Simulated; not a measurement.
# In$_{4}$Ga$_{12}$HN$_{16}$ (charge +1): single-point calculation (part 2 of 2)

Continued. System: In$_{4}$Ga$_{12}$HN$_{16}$ (defect cell, 33 atoms in the cell, total charge +1). Method: DFT PBE, scalar-relativistic, plane waves, PAW, spin-polarised; cutoff 420 eV, 3×3×1 k-mesh, Gaussian smearing of 0.05 eV, collinear spins. The structure derives from a Materials Project entry.

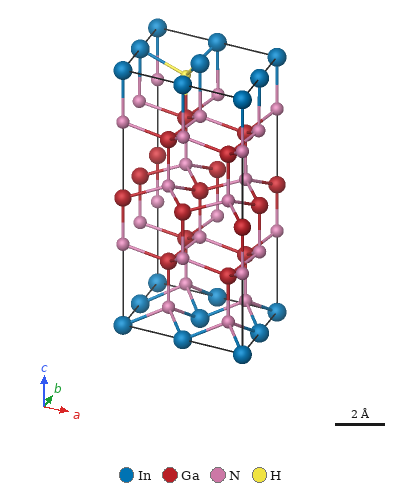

Figure 1. The structure as given in the input (ball-and-stick view of the cell of the calculation, seen slightly off an axis). An atom can appear more than once, as a periodic image.

### Output, continued
```
--- Forces (eV/Å), atoms counted from 1 ---
  atom   1  In     0.00036492    -0.00057802    -0.07283388
  atom   2  In    -0.51862298    -0.29662233     0.22012671
  atom   3  In    -0.00373622     0.59895053     0.21894218
  atom   4  In     0.52182033    -0.30166207     0.21701646
  atom   5  Ga    -0.04324289    -0.02569200     0.17729565
  atom   6  Ga    -0.00239404    -0.00003573     0.78528768
  atom   7  Ga     0.04371863    -0.02518798     0.18225621
  atom   8  Ga     0.00135156     0.05062510     0.17938109
  atom   9  Ga    -0.38961693    -0.22252078    -0.26229435
  atom  10  Ga    -0.00217478     0.00021922    -0.93033016
  atom  11  Ga     0.38885672    -0.22538698    -0.26563519
  atom  12  Ga    -0.00287625     0.44885992    -0.26329977
  atom  13  Ga    -0.00003037    -0.00039119     0.02163738
  atom  14  Ga     0.03787598     0.02121024     0.07557378
  atom  15  Ga     0.00110006    -0.04375230     0.07683933
  atom  16  Ga    -0.03863132     0.02329645     0.07792988
  atom  17  N      0.03439603     0.01924994    -0.11236787
  atom  18  N     -0.00267082     0.00038063    -1.32751769
  atom  19  N     -0.03147358     0.01839136    -0.11381298
  atom  20  N      0.00133446    -0.03874143    -0.11219069
  atom  21  N      0.05118984     0.02830628     0.15092427
  atom  22  N     -0.00124116     0.00040203     0.14860210
  atom  23  N     -0.05057921     0.02968809     0.15060463
  atom  24  N      0.00160042    -0.05876392     0.15082436
  atom  25  N     -0.00029560     0.00015025    -0.08279676
  atom  26  N      0.11066754     0.06287088    -0.27591490
  atom  27  N      0.00118197    -0.12711248    -0.27687524
  atom  28  N     -0.11082231     0.06409366    -0.27832758
  atom  29  N      0.00277739    -0.00022140     0.08201360
  atom  30  N      0.31484128     0.18249686     0.37859351
  atom  31  N     -0.00177668    -0.36169488     0.37691613
  atom  32  N     -0.31218299     0.17917552     0.37774977
  atom  33  H     -0.00070902    -0.00000354     0.32569434
  max |Σ_I F_I| component: 1.20e-5 eV/Å
--- Band table (eV; the first three rows and the last of 10) ---
  k-point 0 ↑: bands = ["-6.2092", "-6.0273", "-5.8464", "-5.8324", "-5.8314", "-5.6895", "-5.6759", "-5.6755", "-5.5258", "-5.5060", "-5.4466", "-5.4348", "-5.4347", "-5.3619", "-5.3615", "-5.3038", "-4.4441", "-4.4440", "-4.4361", "-4.4353", "-4.4352", "-4.3265", "-4.2511", "-4.2510", "-4.2380", "-4.2334", "-4.1985", "-4.1985", "-4.1903", "-4.1903", "-4.1616", "-4.1548", "-4.1548", "-4.1267", "-4.1267", "-4.1132", "-4.1132", "-4.1037", "-4.1037", "-4.1020",
      "-4.0865", "-4.0865", "-4.0702", "-4.0459", "-4.0459", "-4.0271", "-4.0096", "-4.0096", "-3.9988", "-3.9698", "-3.9656", "-3.9656", "-3.9574", "-3.9574", "-3.9323", "-3.9322", "-3.9310", "-3.9094", "-3.9093", "-3.8885", "-3.8884", "-3.8878", "-3.8789", "-3.8683", "-3.8683", "-3.8542", "-3.8542", "-3.8400", "-3.8291", "-3.8287", "-3.8286", "-3.8177", "-3.8177", "-3.7967", "-3.7967", "-3.7918", "-3.7726", "-3.7057", "-3.7056", "-3.6857",
      "-3.6788", "-3.5500", "-3.5500", "-2.7549", "-2.7548", "-2.6892", "-2.5676", "-2.5675", "-2.5570", "-2.4624", "-2.3287", "-2.2912", "-2.2911", "-2.0144", "-1.7798", "-1.7796", "1.7677", "2.7534", "2.9113", "2.9121", "3.0772", "3.1315", "3.1317", "3.4677", "3.4749", "3.4751", "4.4113", "4.4118", "4.4190", "4.6185", "5.3936", "5.3939", "5.4169", "5.5676", "6.6015", "6.6250", "6.6251", "6.8167", "7.1278", "7.1280",
      "7.2480", "7.2481", "7.2585", "7.3452", "7.4602", "7.4604", "7.5490", "7.5803", "7.5808", "7.6711", "7.6712", "7.7065", "8.1155", "8.1160", "8.4429", "8.4429", "8.4738", "8.5395", "8.5398", "8.8272", "8.8771", "8.8771", "9.1278", "9.3749", "9.3750", "10.6125", "12.5878", "12.7226", "12.7232", "12.7518", "12.9029", "13.0484", "13.2466", "13.2466", "13.8795", "14.0988", "14.0995", "14.1077", "14.1878", "14.1881",
      "14.6509", "14.6512", "14.7180", "15.4462", "15.9626", "16.2846", "16.2857", "16.5239", "16.9884", "16.9890", "17.2039", "17.3291", "17.3293", "17.3480", "17.8142", "17.9125", "17.9131", "18.1801"]
  k-point 1 ↑: bands = ["-6.0928", "-5.9458", "-5.8044", "-5.8011", "-5.7765", "-5.7233", "-5.6696", "-5.6367", "-5.5295", "-5.4871", "-5.4685", "-5.4378", "-5.4302", "-5.3867", "-5.3597", "-5.3085", "-4.4344", "-4.4339", "-4.4265", "-4.4248", "-4.3953", "-4.2909", "-4.2554", "-4.2469", "-4.2466", "-4.2100", "-4.1942", "-4.1846", "-4.1667", "-4.1566", "-4.1499", "-4.1421", "-4.1383", "-4.1265", "-4.1221", "-4.1187", "-4.1107", "-4.0869", "-4.0853", "-4.0791",
      "-4.0783", "-4.0590", "-4.0453", "-4.0328", "-4.0237", "-4.0185", "-4.0075", "-3.9970", "-3.9961", "-3.9913", "-3.9868", "-3.9745", "-3.9660", "-3.9608", "-3.9532", "-3.9415", "-3.9415", "-3.9272", "-3.9230", "-3.9182", "-3.9136", "-3.9079", "-3.8944", "-3.8935", "-3.8805", "-3.8706", "-3.8644", "-3.8593", "-3.8432", "-3.8421", "-3.8357", "-3.8314", "-3.8257", "-3.8134", "-3.8030", "-3.7923", "-3.7632", "-3.7539", "-3.7477", "-3.6381",
      "-3.5952", "-3.5818", "-3.4355", "-3.3992", "-3.0173", "-2.8515", "-2.8118", "-2.7422", "-2.5840", "-2.5277", "-2.3332", "-2.2787", "-2.2437", "-1.9656", "-1.7675", "-1.6769", "2.1307", "3.1158", "3.2942", "3.4553", "3.5139", "3.5879", "3.7328", "3.8109", "3.8277", "4.2392", "4.4584", "4.5901", "4.6811", "5.0203", "5.3291", "5.4246", "5.4534", "5.6529", "5.7846", "5.8473", "6.2883", "6.3109", "6.5548", "6.6938",
      "6.7110", "6.9391", "7.0339", "7.1722", "7.3070", "7.3272", "7.4275", "7.5288", "7.5916", "7.6339", "7.6553", "7.6931", "7.7247", "7.7257", "7.7965", "7.8633", "7.9680", "8.0419", "8.0851", "8.1815", "8.5581", "8.6866", "8.9332", "9.1583", "9.5520", "11.7871", "12.7710", "13.1743", "13.4587", "13.5183", "13.7008", "13.8716", "13.9731", "14.0567", "14.2475", "14.5128", "14.8275", "14.9527", "14.9616", "15.0756",
      "15.1878", "15.3683", "15.5071", "15.6503", "16.2295", "16.3743", "16.4287", "16.5619", "16.6965", "16.7127", "16.8291", "16.9836", "17.0775", "17.1091", "17.1554", "17.2941", "17.4507", "17.6388"]
  k-point 2 ↑: bands = ["-6.0928", "-5.9458", "-5.8046", "-5.8008", "-5.7765", "-5.7234", "-5.6695", "-5.6368", "-5.5295", "-5.4871", "-5.4685", "-5.4379", "-5.4301", "-5.3865", "-5.3599", "-5.3085", "-4.4343", "-4.4338", "-4.4266", "-4.4249", "-4.3953", "-4.2908", "-4.2554", "-4.2469", "-4.2466", "-4.2100", "-4.1941", "-4.1846", "-4.1667", "-4.1566", "-4.1499", "-4.1421", "-4.1382", "-4.1265", "-4.1221", "-4.1187", "-4.1107", "-4.0869", "-4.0853", "-4.0791",
      "-4.0783", "-4.0590", "-4.0453", "-4.0328", "-4.0237", "-4.0185", "-4.0074", "-3.9970", "-3.9961", "-3.9913", "-3.9868", "-3.9745", "-3.9660", "-3.9609", "-3.9532", "-3.9416", "-3.9415", "-3.9273", "-3.9229", "-3.9182", "-3.9136", "-3.9079", "-3.8944", "-3.8935", "-3.8805", "-3.8707", "-3.8644", "-3.8593", "-3.8432", "-3.8421", "-3.8358", "-3.8314", "-3.8257", "-3.8134", "-3.8029", "-3.7922", "-3.7633", "-3.7538", "-3.7476", "-3.6381",
      "-3.5953", "-3.5818", "-3.4355", "-3.3992", "-3.0174", "-2.8514", "-2.8119", "-2.7422", "-2.5839", "-2.5278", "-2.3332", "-2.2787", "-2.2436", "-1.9656", "-1.7674", "-1.6770", "2.1309", "3.1158", "3.2939", "3.4553", "3.5138", "3.5880", "3.7326", "3.8109", "3.8277", "4.2392", "4.4582", "4.5901", "4.6810", "5.0202", "5.3292", "5.4247", "5.4534", "5.6530", "5.7846", "5.8474", "6.2882", "6.3110", "6.5548", "6.6939",
      "6.7110", "6.9390", "7.0340", "7.1723", "7.3071", "7.3273", "7.4277", "7.5288", "7.5916", "7.6339", "7.6553", "7.6929", "7.7246", "7.7258", "7.7965", "7.8631", "7.9680", "8.0420", "8.0850", "8.1814", "8.5581", "8.6865", "8.9332", "9.1582", "9.5523", "11.7870", "12.7707", "13.1744", "13.4588", "13.5184", "13.7006", "13.8716", "13.9729", "14.0568", "14.2478", "14.5129", "14.8267", "14.9527", "14.9616", "15.0758",
      "15.1876", "15.3683", "15.5074", "15.6506", "16.2295", "16.3741", "16.4292", "16.5616", "16.6962", "16.7131", "16.8291", "16.9837", "17.0776", "17.1091", "17.1553", "17.2942", "17.4506", "17.6387"]
  k-point 4 ↓: bands = ["-6.0928", "-5.9458", "-5.8037", "-5.8017", "-5.7765", "-5.7230", "-5.6699", "-5.6367", "-5.5295", "-5.4870", "-5.4685", "-5.4376", "-5.4303", "-5.3868", "-5.3595", "-5.3086", "-4.4345", "-4.4339", "-4.4263", "-4.4249", "-4.3952", "-4.2909", "-4.2553", "-4.2469", "-4.2466", "-4.2101", "-4.1942", "-4.1846", "-4.1667", "-4.1565", "-4.1499", "-4.1421", "-4.1383", "-4.1265", "-4.1220", "-4.1187", "-4.1107", "-4.0869", "-4.0853", "-4.0791",
      "-4.0784", "-4.0590", "-4.0453", "-4.0327", "-4.0237", "-4.0185", "-4.0075", "-3.9970", "-3.9961", "-3.9914", "-3.9868", "-3.9744", "-3.9660", "-3.9608", "-3.9532", "-3.9416", "-3.9415", "-3.9272", "-3.9230", "-3.9182", "-3.9137", "-3.9079", "-3.8944", "-3.8935", "-3.8806", "-3.8706", "-3.8644", "-3.8593", "-3.8432", "-3.8421", "-3.8358", "-3.8313", "-3.8256", "-3.8134", "-3.8030", "-3.7923", "-3.7632", "-3.7539", "-3.7478", "-3.6381",
      "-3.5952", "-3.5818", "-3.4355", "-3.3992", "-3.0173", "-2.8515", "-2.8118", "-2.7423", "-2.5840", "-2.5277", "-2.3332", "-2.2786", "-2.2437", "-1.9656", "-1.7677", "-1.6769", "2.1306", "3.1157", "3.2946", "3.4553", "3.5139", "3.5876", "3.7329", "3.8111", "3.8277", "4.2394", "4.4583", "4.5899", "4.6811", "5.0205", "5.3290", "5.4246", "5.4533", "5.6530", "5.7844", "5.8472", "6.2883", "6.3110", "6.5546", "6.6937",
      "6.7110", "6.9392", "7.0338", "7.1720", "7.3069", "7.3270", "7.4274", "7.5288", "7.5917", "7.6338", "7.6555", "7.6933", "7.7247", "7.7258", "7.7967", "7.8635", "7.9680", "8.0417", "8.0851", "8.1816", "8.5580", "8.6866", "8.9332", "9.1583", "9.5517", "11.7872", "12.7710", "13.1743", "13.4588", "13.5184", "13.7012", "13.8715", "13.9732", "14.0566", "14.2476", "14.5129", "14.8279", "14.9524", "14.9618", "15.0757",
      "15.1880", "15.3677", "15.5067", "15.6502", "16.2293", "16.3747", "16.4285", "16.5618", "16.6964", "16.7126", "16.8291", "16.9836", "17.0775", "17.1090", "17.1556", "17.2939", "17.4505", "17.6392"]
--- Löwdin populations: 33 sites ---
  site symbol       q [e]    m [muB]
     0     In     12.0706     0.0000
     1     In     12.0742     0.0000
     2     In     12.0742     0.0000
     3     In     12.0743     0.0000
     4     Ga     12.2094     0.0000
     5     Ga     12.2025     0.0000
     6     Ga     12.2094     0.0000
     7     Ga     12.2094     0.0000
     8     Ga     12.2383    -0.0000
     9     Ga     12.2918     0.0000
    10     Ga     12.2383    -0.0000
    11     Ga     12.2383    -0.0000
    12     Ga     12.2143     0.0000
    13     Ga     12.2163     0.0000
    14     Ga     12.2163     0.0000
    15     Ga     12.2163     0.0000
    16      N      5.8038    -0.0000
    17      N      5.7468    -0.0000
    18      N      5.8038    -0.0000
    19      N      5.8038    -0.0000
    20      N      5.7010    -0.0000
    21      N      5.6928    -0.0000
    22      N      5.7010    -0.0000
    23      N      5.7010    -0.0000
    24      N      5.6978    -0.0000
    25      N      5.6915    -0.0000
    26      N      5.6916    -0.0000
    27      N      5.6916    -0.0000
    28      N      5.7204    -0.0000
    29      N      5.6898     0.0000
    30      N      5.6899     0.0000
    31      N      5.6900     0.0000
    32      H      0.8892     0.0000
  spilling = 0.002085 (of n_electrons = 288.000000)
--- Bader charges: 33 sites ---
  site symbol  charge [e]  shift [e]    m [muB]
     0     In      1.4606     0.0028     0.0000
     1     In      1.4627     0.0022     0.0000
     2     In      1.4628     0.0022     0.0000
     3     In      1.4628     0.0022     0.0000
     4     Ga      1.5780     0.0099     0.0000
     5     Ga      1.5738     0.0104     0.0000
     6     Ga      1.5780     0.0099     0.0000
     7     Ga      1.5780     0.0099     0.0000
     8     Ga      1.5496     0.0101     0.0000
     9     Ga      1.5034     0.0088     0.0000
    10     Ga      1.5497     0.0101     0.0000
    11     Ga      1.5497     0.0101     0.0000
    12     Ga      1.5640     0.0097     0.0000
    13     Ga      1.5595     0.0097     0.0000
    14     Ga      1.5595     0.0097     0.0000
    15     Ga      1.5596     0.0097     0.0000
    16      N     -1.4500     0.0057     0.0000
    17      N     -1.3345     0.0045     0.0000
    18      N     -1.4500     0.0057     0.0000
    19      N     -1.4500     0.0057     0.0000
    20      N     -1.5144     0.0098     0.0000
    21      N     -1.5070     0.0096     0.0000
    22      N     -1.5143     0.0098     0.0000
    23      N     -1.5143     0.0098     0.0000
    24      N     -1.5075     0.0098     0.0000
    25      N     -1.4974     0.0098     0.0000
    26      N     -1.4974     0.0098     0.0000
    27      N     -1.4975     0.0098     0.0000
    28      N     -1.4883     0.0069     0.0000
    29      N     -1.4174     0.0070     0.0000
    30      N     -1.4177     0.0070     0.0000
    31      N     -1.4178     0.0070     0.0000
    32      H     -0.0762     0.0001     0.0000
  estimated error of the sums over rays = 4.8e-4 e
```

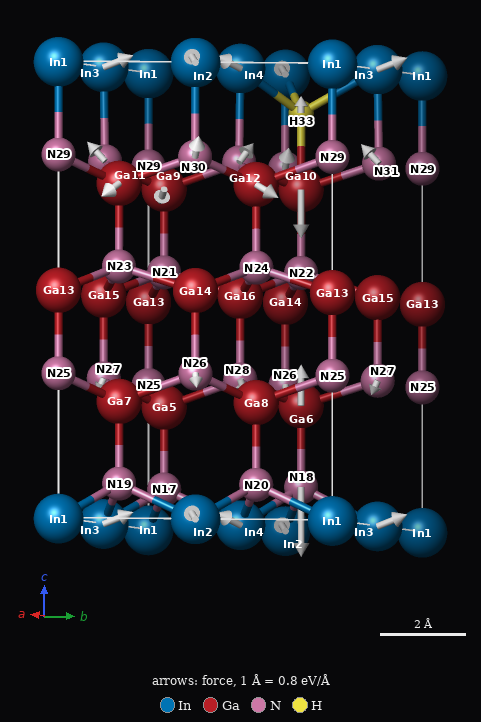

Figure 2. Forces on the atoms as white arrows (ball-and-stick view of the cell of the calculation, seen at an oblique angle; atoms are numbered from 1 in the order of the input); the smallest are left out. The largest act on N18 (1.33 eV/Å); Ga10 (0.93 eV/Å); Ga6 (0.79 eV/Å); In2, In3, In4 (0.64 eV/Å), among others. 

Run time: the run behind this (33 atoms in its input) took 98 s on 4 threads of Intel Xeon 6975P-C (Granite Rapids), with a peak memory of 1.9 GiB. Command: `dft run input.yaml --threads 4 --pin off --max-ram 10240MiB --backend cpu --events-out ev --progress --plain --runs-dir out`. The host was shared, and the program was a development build.
